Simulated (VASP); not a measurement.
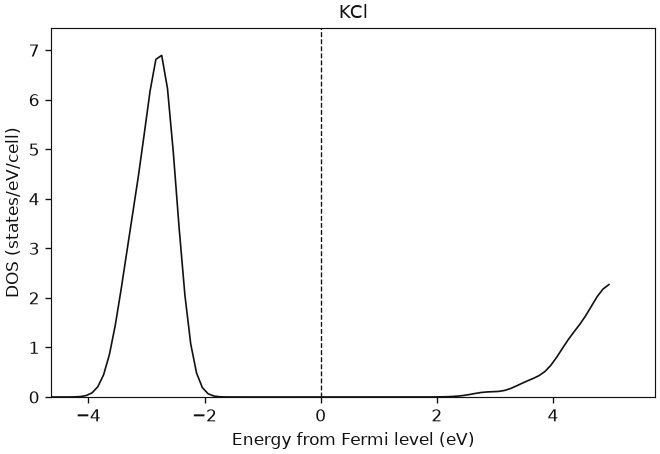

Density of states. Energies are counted from the Fermi level, put mid-gap where there is a gap. The DOS curve is built from the levels of the k mesh with Gaussians 0.55 eV wide, which also blur the band edges; ripples of that width can come from the mesh.

System: rocksalt KCl, space group Fm-3m, 2 atoms in the primitive cell.

```cif
data_structure
_symmetry_space_group_name_H-M 'Fm-3m'
_symmetry_Int_Tables_number 225
_cell_length_a 6.2540
_cell_length_b 6.2540
_cell_length_c 6.2540
_cell_angle_alpha 90.000
_cell_angle_beta 90.000
_cell_angle_gamma 90.000
_cell_volume 244.61
loop_
_atom_site_label
_atom_site_type_symbol
_atom_site_symmetry_multiplicity
_atom_site_Wyckoff_symbol
_atom_site_fract_x
_atom_site_fract_y
_atom_site_fract_z
_atom_site_occupancy
K1 K 4 a 0.00000 0.00000 0.00000 1
Cl1 Cl 4 b 0.50000 0.00000 0.00000 1
```

Method: LDA, VASP PAW LDA potentials, release 64 (K_sv, Cl), no spin polarisation, no spin-orbit coupling, 8×8×8 k mesh, 520 eV cutoff (VASP).

Question: Is there a gap at the Fermi level, and how wide?

Answer: There is a gap; over the k points computed it is 4.81 eV (direct to within 0.02 eV).

Question: Where is the tallest peak of the filled states in the window?

Answer: Within the window shown, the tallest peak of the filled states lies 0.3 eV under the valence-band top, at about 6.9 states per eV and cell.

LDA, GGA and most meta-GGA functionals understate gaps. The cell was derived from a database entry in an earlier step, so it needn't be the measured one.

Cost: the LDA band structure behind this (2 atoms in its input) needed 72 s (wall time) on one MPI rank of Intel Xeon Platinum 8488C (Sapphire Rapids). Launch command: `mpirun -np 1 vasp_std > vasp.out`. The host was shared with other jobs.
